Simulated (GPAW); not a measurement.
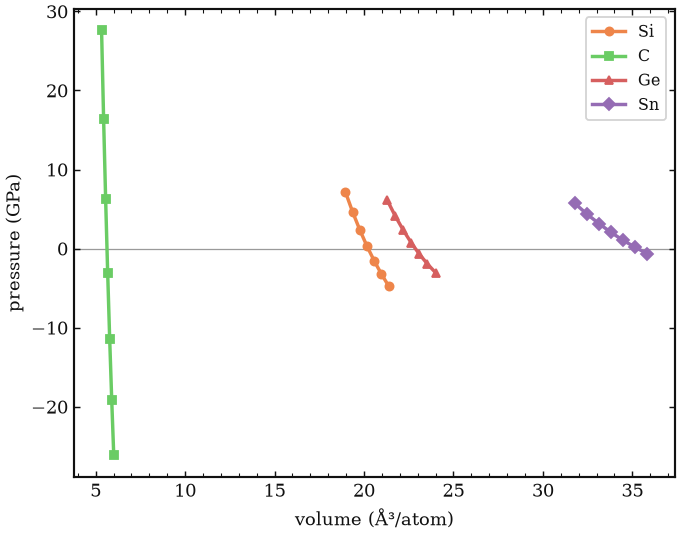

The plot gives the computed pressure against volume, with one curve for each element, for C, Ge, Si and Sn (all in space group Fd-3m (No. 227)).

Calculation (GPAW 26.7.0): PAW DFT in plane waves, on a grid or in atomic orbitals, no spin polarisation; energies at scaled volumes of the given cell, shape and fractions fixed, counted from the fit's minimum, third-order Birch-Murnaghan fit. Level: r2SCAN.

occupations Fermi–Dirac; smearing width 0.05 eV; potentials GPAW PAW data sets (gpaw data 1.2.1).

Settings that differ: Si: wave cutoff 600 eV, k mesh 8×8×8; C: wave cutoff 800 eV, k mesh 13×13×13; Ge: wave cutoff 600 eV, k mesh 8×8×8; Sn: wave cutoff 600 eV, k mesh 7×7×7.

Tabulate the plotted points.

Si:
| volume (Å³/atom) | pressure (GPa) |
| --- | --- |
| 18.95 | 7.20 |
| 19.36 | 4.66 |
| 19.76 | 2.38 |
| 20.16 | 0.31 |
| 20.57 | −1.54 |
| 20.97 | −3.22 |
| 21.37 | −4.72 |

C:
| volume (Å³/atom) | pressure (GPa) |
| --- | --- |
| 5.3315 | 27.59 |
| 5.4450 | 16.39 |
| 5.5584 | 6.21 |
| 5.6718 | −3.06 |
| 5.7853 | −11.50 |
| 5.8987 | −19.18 |
| 6.0122 | −26.16 |

Ge:
| volume (Å³/atom) | pressure (GPa) |
| --- | --- |
| 21.28 | 6.20 |
| 21.73 | 4.17 |
| 22.19 | 2.36 |
| 22.64 | 0.73 |
| 23.09 | −0.70 |
| 23.54 | −1.95 |
| 24.00 | −3.04 |

Sn:
| volume (Å³/atom) | pressure (GPa) |
| --- | --- |
| 31.77 | 5.73 |
| 32.45 | 4.38 |
| 33.13 | 3.17 |
| 33.80 | 2.05 |
| 34.48 | 1.05 |
| 35.16 | 0.16 |
| 35.83 | −0.64 |

Keep in mind: the fit and the printed pressures may not fully agree, or the minimum may lie near the end of the range.

Cost: 4 timed runs behind this (r2SCAN equation of state; inputs of 2 atoms) took 3.1 to 7.3 min of wall time each, on one thread of Arm Neoverse V2. The hosts were shared, so the times are rough.
